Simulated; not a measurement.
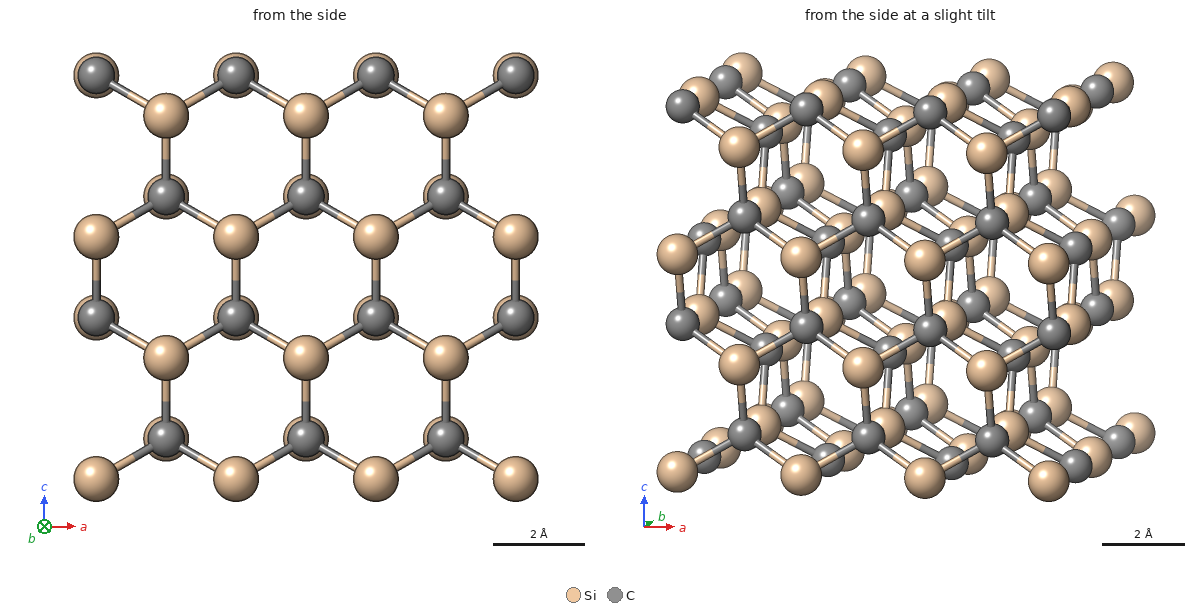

A ball-and-stick picture of a periodic slab, seen from the side and from the side at a slight tilt. The surface normal points up in side views; the vacuum is left out. 3×2 cells are drawn in the plane, with atoms at the edges repeated.

The cell holds 8 Si, 8 C.

Q: Name the terminations.

A: The top face ends in C and Si, the bottom face in C and Si. The two faces are alike.

Q: Give the thickness from the bottom atom to the top atom.

A: About 9 Å from the lowest to the highest atom.

Q: What layers make up the slab, from top to bottom?

A: Eight planes: SiC / SiC / SiC / SiC / SiC / SiC / SiC / SiC.

The structure comes from a structure as deposited in the Crystallography Open Database. The crystal was then opened or pressed together across a cut. It was run through an electronic-structure code as a DFT input.

At this level of theory the run's own cell isn't at rest (forces up to 2.9 eV/Å), so its distances can differ from those at equilibrium, the more so the softer the solid.

Run time: the PBE single point behind this (16 atoms in its input) took 9.8 s of wall time on 2 threads of Intel Xeon 6975P-C (Granite Rapids), with a peak memory of 0.63 GiB. The host was shared, and the program was a development build.
